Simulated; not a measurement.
System: RbLiS, space group P4/nmm, 6 atoms in the cell.

```cif
data_structure
_symmetry_space_group_name_H-M 'P4/nmm:1'
_symmetry_Int_Tables_number 129
_cell_length_a 4.3919
_cell_length_b 4.3919
_cell_length_c 7.2023
_cell_angle_alpha 90.000
_cell_angle_beta 90.000
_cell_angle_gamma 90.000
_cell_volume 138.92
loop_
_atom_site_label
_atom_site_type_symbol
_atom_site_symmetry_multiplicity
_atom_site_Wyckoff_symbol
_atom_site_fract_x
_atom_site_fract_y
_atom_site_fract_z
_atom_site_occupancy
Li1 Li 2 a 0.00000 0.00000 0.00000 1
S1 S 2 c 0.00000 0.50000 0.17980 1
Rb1 Rb 2 c 0.00000 0.50000 0.65760 1
```

Method: DFT with PBEsol, PAW plane waves, no spin polarisation, 6×6×4 k mesh, Fermi-Dirac smearing of 0.1 eV.

What Bader charges does it give?

The Bader charges are Li +0.86 e, Rb +0.73 e and S −1.59 e. Summed over the cell, Li gives up most (1.7 e) and S takes most (3.2 e). S has the largest basins, 37.9 Å³ on average, and Li the smallest, 3.9 Å³.

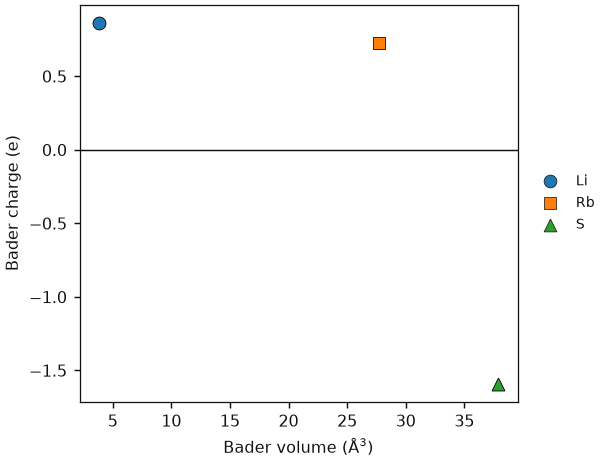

Bader charges of the atoms (positive: electrons lost), against the volumes of their basins.

Timing: the run behind this (6 atoms in its input) took 41 s on one thread (processor not recorded). The program was a development build.
